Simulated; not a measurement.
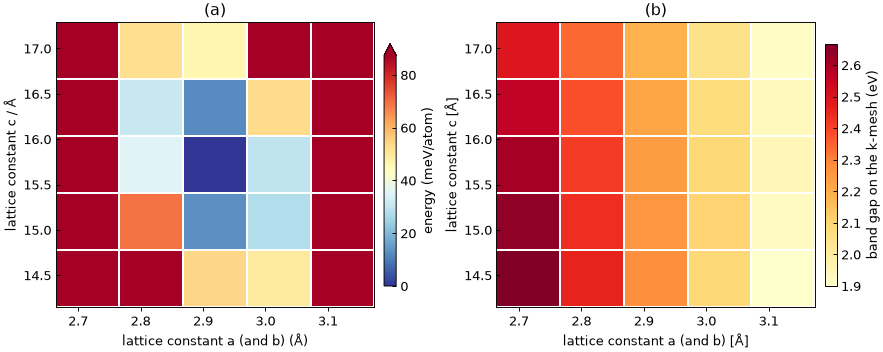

NaCoO2 (R-3m, No. 166; 4 atoms in the cell). The energy is mapped over the lattice constants a and c of the conventional cell. The first coordinate is: lattice constant a (and b); the second: lattice constant c. Nothing is relaxed (fractional coordinates fixed). The grid has 5 × 5 points. Energies are in meV/atom, from the lowest grid point. Level of theory: DFT PBE+U, scalar-relativistic, plane waves, PAW. Settings: cutoff 520 eV, k-mesh 12×12×12, cold smearing 0.311 eV, U_eff Co 3.32 eV, no spin polarisation.

Panel (a) is the energy and panel (b) the computed band gap on the k-mesh on the same grid.

The picture shows one coloured cell a grid point, one colour for all values above the top of the scale.

Question: How does the band gap on the k-mesh vary over the map, and what is it at the lowest grid point?

Answer: It runs from 1.90 eV at lattice constant a (and b) = 3.123 Å, lattice constant c = 14.46 Å to 2.67 eV at lattice constant a (and b) = 2.715 Å, lattice constant c = 14.46 Å. At the lowest grid point, lattice constant a (and b) = 2.919 Å, lattice constant c = 15.72 Å, it is 2.25 eV.

| lattice constant c ↓, lattice constant a (and b) → | 2.715 | 2.817 | 2.919 | 3.021 | 3.123 |
| --- | --- | --- | --- | --- | --- |
| 16.97 | 2.49 | 2.34 | 2.19 | 2.05 | 1.92 |
| 16.35 | 2.56 | 2.38 | 2.22 | 2.07 | 1.94 |
| 15.72 | 2.61 | 2.41 | 2.25 | 2.09 | 1.95 |
| 15.09 | 2.64 | 2.44 | 2.26 | 2.10 | 1.93 |
| 14.46 | 2.67 | 2.46 | 2.28 | 2.09 | 1.90 |

Run time: the run behind this (4 atoms in its input) took 12 min of wall time on one thread of Intel Xeon Platinum 8259CL (Skylake/Cascade Lake). Command: `dft run input.yaml --threads 1 --pin off --max-ram 2048MiB --backend cpu --events-out ev --progress --plain --runs-dir out`. The host was shared, so the time is rough. The program was a development build.
